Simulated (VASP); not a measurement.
# Energy of Ni3Si along an even scaling of the cell

System: Ni3Si (Pm-3m, 4 atoms in the cell).
Method: Kohn-Sham DFT of a periodic cell, PBE, VASP PAW PBE potentials, recommended, spin-polarised (VASP 6.6.1).

The 7 runs differ only in the geometry, by an even scaling of the cell at fixed fractional positions. The structure derives from an entry of the Crystallography Open Database.

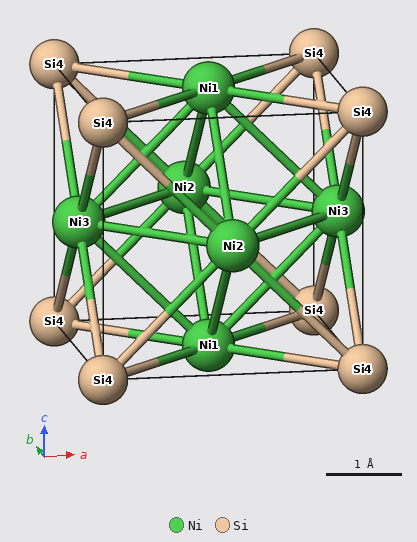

Figure 1. The structure of run 4 (ball-and-stick view of the cell of the calculation, seen slightly off an axis; atoms are numbered from 1 in the order of the input).

**INCAR of run 4**
```
  ALGO = Normal
  EDIFF = 1E-7
  ENCUT = 520
  GGA = PE
  ISIF = 2
  ISMEAR = -1
  ISPIN = 2
  LASPH = True
  LCHARG = True
  LELF = True
  LMAXMIX = 4
  LORBIT = 11
  LREAL = False
  LVHAR = True
  LWAVE = False
  MAGMOM = 1 1 1 0
  NBANDS = 29
  NELM = 100
  PREC = Accurate
  SIGMA = 0.05
```

**KPOINTS of run 4**
```
k-points
0
Gamma
  8 8 8
```

**POSCAR of run 4**
```
SiNi3
1.0
    3.5420000000      0.0000000000      0.0000000000
    0.0000000000      3.5420000000      0.0000000000
    0.0000000000      0.0000000000      3.5420000000
Ni Si
3 1
Direct
    0.5000000000      0.5000000000      0.0000000000
    0.5000000000      0.0000000000      0.5000000000
    0.0000000000      0.5000000000      0.5000000000
    0.0000000000      0.0000000000      0.0000000000
```

Command:
```bash
cat potpaw_PBE.64/Ni/POTCAR potpaw_PBE.64/Si/POTCAR > POTCAR
mpirun -np 1 vasp_std > vasp.out
```

Run 3 has the same physical settings and fractional positions; its lattice vectors (Å) are:
```
   3.518227    0.000000    0.000000
   0.000000    3.518227    0.000000
   0.000000    0.000000    3.518227
```

**Results, with one run withheld**

| run | volume per atom (Å³) | free energy per atom, from the lowest run given (meV) | pressure (GPa) |
| --- | --- | --- | --- |
| 1 | 10.443 | 6.52 | 7.21 |
| 2 | 10.665 | 0.00 | 2.29 |
| 3 | 10.887 | ? | ? |
| 4 | 11.109 | 5.52 | −5.94 |
| 5 | 11.331 | 16.20 | −9.38 |
| 6 | 11.554 | 31.36 | −12.42 |
| 7 | 11.776 | 50.50 | −15.12 |

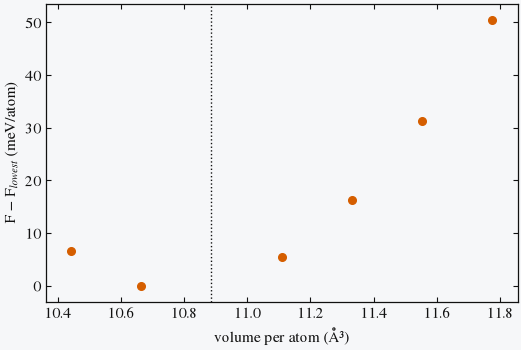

Figure 2. Free energy per atom of the runs given; the dotted line marks run 3.

Fit the runs given and predict run 3.

A cubic polynomial in V^(−2/3) (the Birch–Murnaghan form), fitted to the 6 runs given, misses them by at most 0.02 meV per atom. With x = V^(−2/3) − 0.20061 Å⁻², it reads F = 6.3007 − 3258.4 x + 3.7061e+05 x² + 7.9732e+05 x³ (meV per atom). At run 3 it gives −0.08 meV per atom, and the run itself gives −0.09. The slope of the fit gives a pressure −dF/dV of −2.07 GPa there, and the run prints −2.07 GPa. The fit has its minimum at 10.778 Å³ per atom, where V d²F/dV² gives 211 GPa: the bulk modulus at this level, since symmetry fixes the shape and the positions.

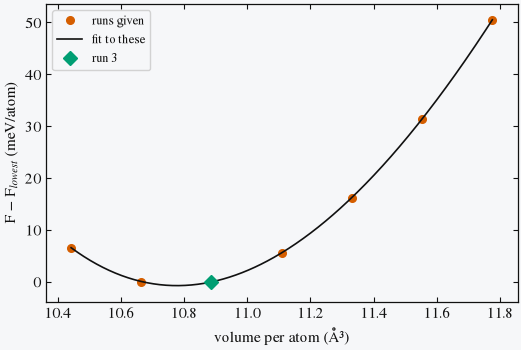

Figure 3. The fit and the withheld run.

**OSZICAR and lines of OUTCAR (run 3)**
```
N       E                     dE             d eps       ncg     rms          rms(c)
DAV:   1     0.208584042218E+03    0.20858E+03   -0.14595E+04  4140   0.154E+03
DAV:   2    -0.131176143899E+02   -0.22170E+03   -0.20573E+03  4080   0.302E+02
DAV:   3    -0.269122782169E+02   -0.13795E+02   -0.13002E+02  4580   0.916E+01
DAV:   4    -0.271574031654E+02   -0.24512E+00   -0.24457E+00  4565   0.117E+01
DAV:   5    -0.271644521773E+02   -0.70490E-02   -0.70484E-02  4976   0.176E+00    0.202E+01
DAV:   6    -0.275035130776E+02   -0.33906E+00   -0.25530E+01  4882   0.913E+01    0.186E+01
DAV:   7    -0.237510726708E+02    0.37524E+01   -0.95787E+00  4962   0.512E+01    0.386E+00
DAV:   8    -0.236987010703E+02    0.52372E-01   -0.24117E-01  4959   0.398E+00    0.150E+00
DAV:   9    -0.236872409505E+02    0.11460E-01   -0.15037E-02  5895   0.136E+00    0.627E-01
DAV:  10    -0.236855592948E+02    0.16817E-02   -0.11371E-03  5216   0.316E-01    0.315E-01
DAV:  11    -0.236849600087E+02    0.59929E-03   -0.27516E-04  5561   0.266E-01    0.937E-02
DAV:  12    -0.236850138245E+02   -0.53816E-04   -0.10939E-04  5519   0.119E-01    0.434E-02
DAV:  13    -0.236850129728E+02    0.85163E-06   -0.11722E-05  5275   0.407E-02    0.202E-02
DAV:  14    -0.236850080468E+02    0.49261E-05   -0.24366E-06  5549   0.181E-02    0.669E-03
DAV:  15    -0.236850075661E+02    0.48070E-06   -0.65593E-07  4713   0.934E-03    0.242E-03
DAV:  16    -0.236850072045E+02    0.36157E-06   -0.38373E-08  2460   0.249E-03    0.149E-03
DAV:  17    -0.236850071390E+02    0.65483E-07   -0.18374E-08  2325   0.120E-03
   1 F= -.23685007E+02 E0= -.23675844E+02  d E =-.183264E-01  mag=     0.0000
[... from OUTCAR:]
  free energy    TOTEN  =       -23.68500714 eV
  energy without entropy =      -23.66668073  energy(sigma->0) =      -23.67584393
 E-fermi :  10.5016     XC(G=0): -13.0412     alpha+bet :-17.8465
  free  energy   TOTEN  =       -23.6850071390 eV
  energy  without entropy=      -23.6666807262  energy(sigma->0) =      -23.67584393
```

Wall times with 4 atoms in the input: PBE equation of state (5 runs), 52 to 56 s each; PBE single point, 70 s. They ran on one MPI rank of AMD EPYC 9R45 (Zen 5). The times give a sense of scale, and aren't a controlled comparison. The hosts were shared with other jobs, which can slow a run.
